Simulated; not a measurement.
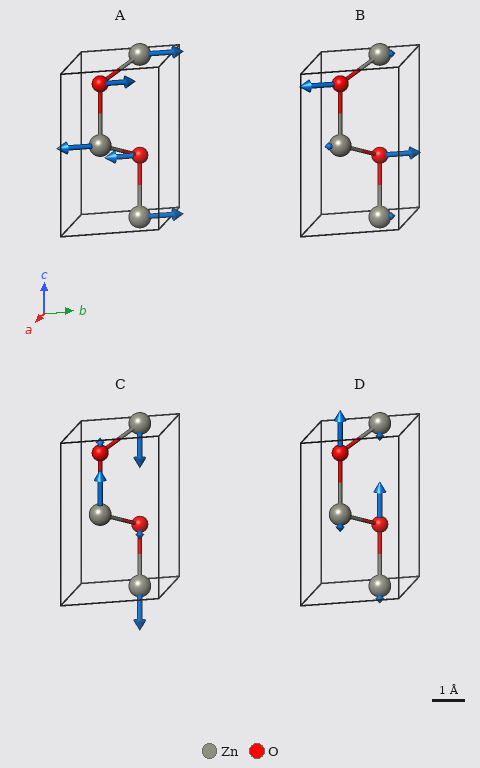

Four optical modes of solid ZnO at the zone centre, in no order (one member of each degenerate set). The blue arrows give the relative displacements of the atoms. Style: ball-and-stick. Shown: the cell of the calculation, slightly off an axis.

Computed with an electronic-structure code, DFT r2SCAN, scalar-relativistic, plane waves, PAW. Set-up: plane-wave cutoff 500 eV; k-point mesh 12 × 12 × 6; occupations gaussian; smearing width 0.05 eV; no spin polarisation.

Frequencies are those without the non-analytic (LO–TO) term.

> Rank the modes by frequency, softest first.

A (92 cm⁻¹), C (259 cm⁻¹), D (376 cm⁻¹), B (430 cm⁻¹). A, E₂: All motion is along b; atoms of one kind move against one another, with no net shift of any sublattice; it mainly bends the O–Zn bonds; the kinetic energy is shared as Zn 86 %, O 14 %. C, B₁: All motion is along c; atoms of one kind move against one another, with no net shift of any sublattice; the kinetic energy is shared as Zn 99 %, O 1 %. D, A₁: The O sublattice moves against the Zn sublattice, along c; it stretches short O–Zn bonds (1.98 Å); the kinetic energy is shared as O 80 %, Zn 20 %. B, E₂: All motion is along b; atoms of one kind move against one another, with no net shift of any sublattice; it stretches short O–Zn bonds (1.97 Å); the kinetic energy is shared as O 86 %, Zn 14 %.

Cost: the r2SCAN phonon run behind this took 4.1 min (wall time) on 2 threads of Arm Neoverse N1, with a peak memory of 0.93 GiB. The command was `dft run input.yaml --threads 2 --pin off --max-ram 5120MiB --backend cpu --events-out ev --progress --plain --runs-dir out`. The host was shared, and the program was a development build.
